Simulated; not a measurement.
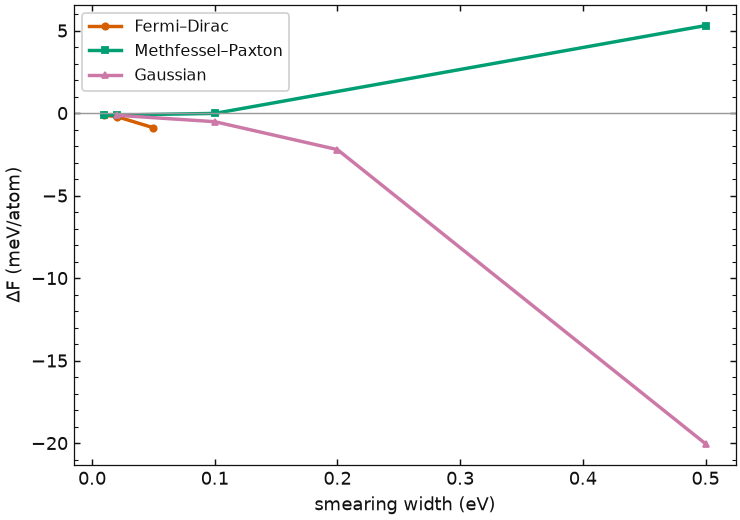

Free energy against smearing width for several smearing schemes.
GePt$_{3}$ (C2/m, 8 atoms in the cell); the program, DFT PBE, scalar-relativistic, plane waves, PAW; cutoff 420 eV, 8×8×10 k-mesh.
ΔF is counted from the tetrahedron result.

How far does each scheme shift the free energy at its largest width?

Fermi–Dirac smearing: within 1 meV/atom of zero at 0.05 eV. Methfessel–Paxton smearing: 5.3 meV/atom at 0.5 eV. Gaussian smearing: −20 meV/atom at 0.5 eV. Plain smearing lowers the free energy by a term of second order in the width; Methfessel–Paxton and cold smearing are built to cancel that term.

Cost: 12 timed runs behind this (PBE single point) needed 84 s to 2 min of wall time each (median 95 s), on 2 threads of Intel Xeon at 2.5 GHz (Skylake/Cascade Lake). Shared hosts; development build.
